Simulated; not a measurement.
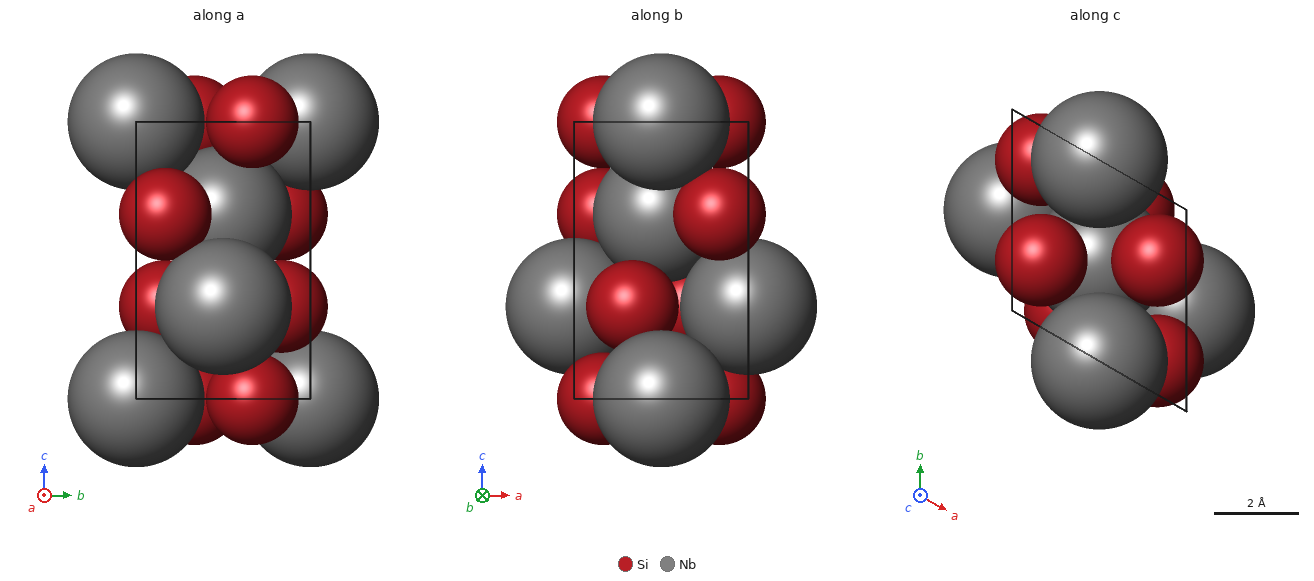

An orthographic space-filling view of the structure, along the a axis, along the b axis and along the c axis. Atoms at the boundary of the conventional unit cell (the box) are drawn once for each face, edge or corner they touch.

The cell is given by a = 4.82 Å, b = 4.82 Å, c = 6.63 Å, α = 90.00°, β = 90.00°, γ = 120.00°.

### Which formula follows from counting the atoms?

NbSi2. The cell holds 3 Nb, 6 Si, counting shared atoms by their share.

### Identify the space group.

P6_422 (No. 181), with Si on 6i and Nb on 3c.

The structure is a structure as deposited in the Crystallography Open Database, scaled to 101.8 % of the listed volume; no relaxation was done. A calculation with the program used it as input.

At this level of theory the cell isn't at rest (force components up to 0.7 eV/Å), so its distances can differ from those at equilibrium, the more so the softer the solid.

The run behind this (9 atoms in its input) took 1.8 min on one thread (processor not recorded). The program was a development build.
